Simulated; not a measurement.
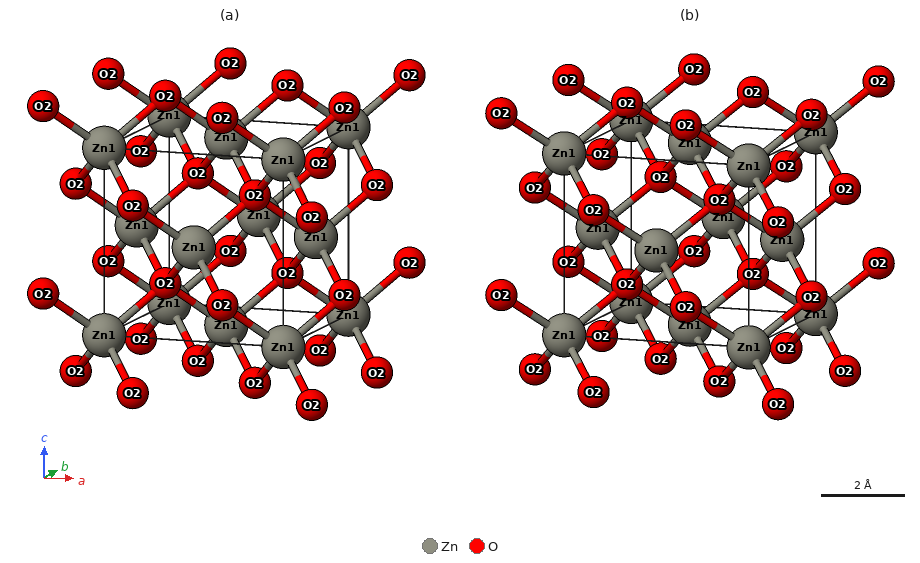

Left: a symmetric starting cell of ZnO. Right: the same structure after one change, at the same scale. The picture is a ball-and-stick view of the conventional cell (4 times the calculation's cell), seen slightly off an axis. Lengths and directions refer to the drawn axes.

Level of theory: DFT PBE, scalar-relativistic, plane waves, PAW. (plane-wave cutoff 420 eV; k-point mesh 10 × 10 × 10; occupations gaussian; smearing width 0.02 eV; no spin polarisation)

What distinguishes the right structure from the left one?

The cell is strained by −3.0 % along c and +3.0 % across it (volume +2.9 %), the atoms keeping their fractional coordinates. No relaxation follows. The starting cell wasn't computed here and needn't be at equilibrium, so the pressure needn't be due to the change alone.

And its effect?

The pressure is −4.4 GPa (not all of it need come from the change, since the unchanged cell can be under pressure at this level too). The principal stresses (compression positive) are −2.8 GPa along c and −5.2 GPa across it. All forces vanish by symmetry. Among the bonded contacts that change: O–Zn 2.004 → 2.025 Å. The space group (tolerance 0.01 Å) goes from F-43m (No. 216) to I-4m2 (No. 119).

Time and hardware: the PBE single point behind this (2 atoms in its input) needed 6.5 s of wall time on one thread (processor not recorded). Command: `dft run input.yaml --threads 1 --pin off --max-ram 1331MiB --backend cpu --events-out ev --progress --plain --runs-dir out`. The program was a development build.
